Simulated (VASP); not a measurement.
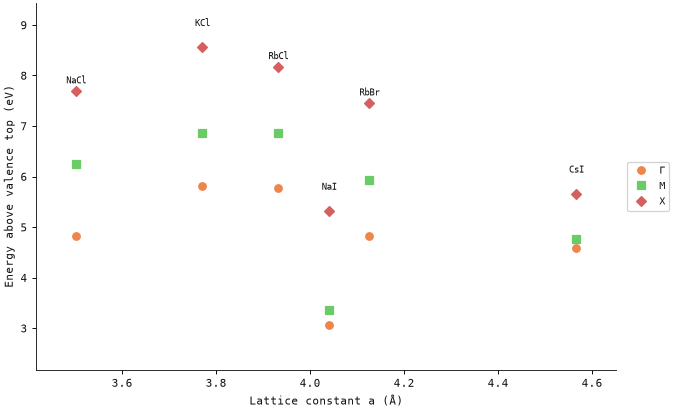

Lowest conduction level at each named k point, counted from the valence-band top at M, for six CsCl-type crystals against the lattice constant, each in its database cell. All by VASP with r2SCAN, without spin-orbit coupling, no moments; potentials: VASP PAW PBE potentials, release 64 (Na_pv, Cl) (NaCl); VASP PAW PBE potentials, release 64 (K_sv, Cl) (KCl); VASP PAW PBE potentials, release 64 (Rb_sv, Cl) (RbCl); VASP PAW PBE potentials, release 64 (Na_pv, I) (NaI); VASP PAW PBE potentials, release 64 (Rb_sv, Br) (RbBr); VASP PAW PBE potentials, release 54 (Cs_sv, I) (CsI).

Question: Does the value at Γ follow the lattice constant?

Answer: No: there is no clear trend (correlation −0.27). More than one element changes from compound to compound, so size isn't the only cause. The lowest value is 3.06 eV (NaI) and the highest 5.81 eV (KCl).

Question: With the valence top at M, which of these have their lowest conduction level there too?

Answer: Not one of them; NaCl has it at Γ, KCl has it at Γ, RbCl has it at Γ, NaI has it at Γ, RbBr has it at Γ and CsI has it at Γ.

| compound | a (Å) | k mesh | Γ (eV) | M (eV) | X (eV) |
| --- | --- | --- | --- | --- | --- |
| NaCl | 3.502 | 6×6×6 | 4.81 | 6.25 | 7.69 |
| KCl | 3.771 | 6×6×6 | 5.81 | 6.86 | 8.56 |
| RbCl | 3.932 | 4×4×4 | 5.76 | 6.86 | 8.18 |
| NaI | 4.041 | 4×4×4 | 3.06 | 3.35 | 5.32 |
| RbBr | 4.126 | 6×6×6 | 4.83 | 5.93 | 7.46 |
| CsI | 4.567 | 6×6×6 | 4.60 | 4.76 | 5.66 |

The PAW data sets were made with another functional. LDA, GGA and most meta-GGA functionals understate gaps. Spin-orbit coupling is left out, which matters for Cs, I and Br. The usual form of NaCl is rocksalt. The cell was derived from a database entry in an earlier step, so it needn't be the measured one. The usual form of KCl is rocksalt. The cell was derived from a database entry in an earlier step, so it needn't be the measured one. The usual form of RbCl is rocksalt. The cell was derived from a database entry in an earlier step, so it needn't be the measured one. The usual form of NaI is rocksalt. The usual form of RbBr is rocksalt. The cell was derived from a database entry in an earlier step, so it needn't be the measured one. The cells aren't all at rest for this functional, so they lie at different pressures.

Wall time of the runs with 2 atoms in the input: r2SCAN single point (5 runs), 24 to 72 s each; r2SCAN+D3(BJ) single point, 1.7 min. They ran on one MPI rank of various AMD EPYC and Intel Xeon processors. Each time covers all that its run computed. The hosts were shared, so the times are rough.
